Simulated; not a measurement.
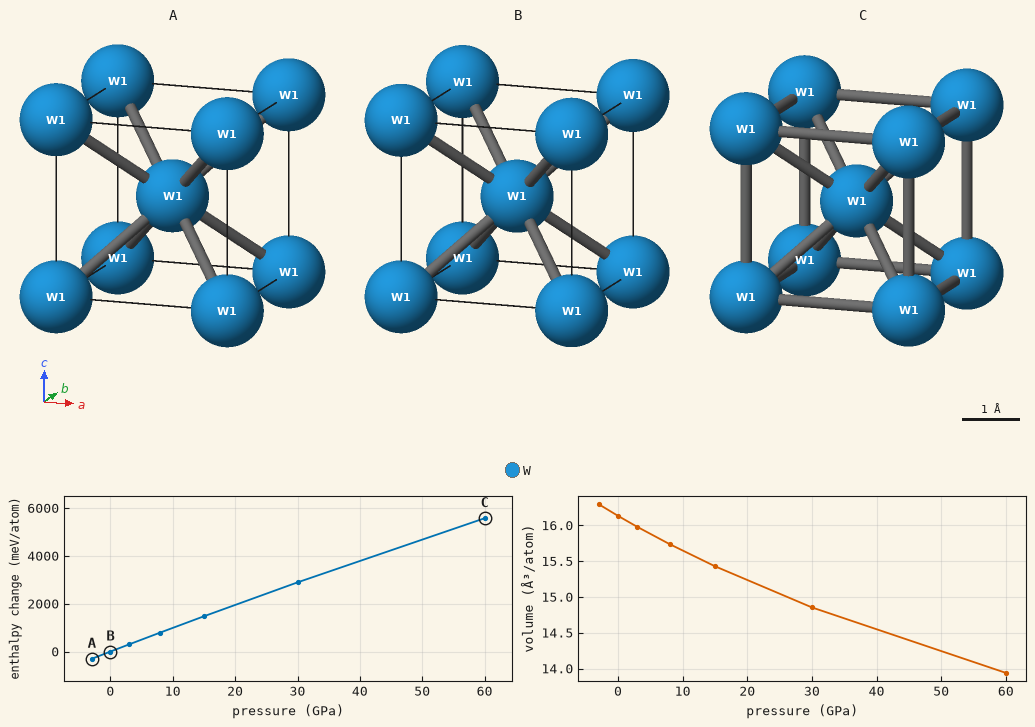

Members of a series of calculations on solid W (set up in Im-3m), marked on the first curve. A ball-and-stick model of the conventional cell (2 times the calculation's cell), seen slightly off an axis. Lengths and directions refer to the drawn axes.

Computed with an electronic-structure code, DFT PBE, scalar-relativistic, plane waves, PAW. Set-up: plane-wave cutoff 420 eV; occupations gaussian; smearing width 0.1 eV; no spin polarisation. The k-mesh is chosen for each cell (18×18×18, 20×20×20).

**How does the crystal respond to pressure?**

The structure is relaxed at several pressures. A (pressure −3.0 GPa): enthalpy change −304 meV/atom, volume 16.30 Å³ per atom. B (pressure 0.0 GPa): enthalpy change 0.0 meV/atom, volume 16.13 Å³ per atom. C (pressure 60.0 GPa): enthalpy change 5575 meV/atom, volume 13.94 Å³ per atom. The rest compares A with C. The volume changes by −14.5 %, with a = b = c 3.194 → 3.032 Å (−5.1 %). Some distances before and after: W–W 3.194 → 3.032 Å, W–W 2.766 → 2.626 Å.

Cost: 7 of the runs behind this needed 3 to 7 s of wall time each (median 3.8 s), on one thread of AMD EPYC 9R45 (Zen 5) or Intel Xeon 6975P-C (Granite Rapids). For example: PBE cell relaxation, 7 s. The hosts were shared, and the program was a development build.
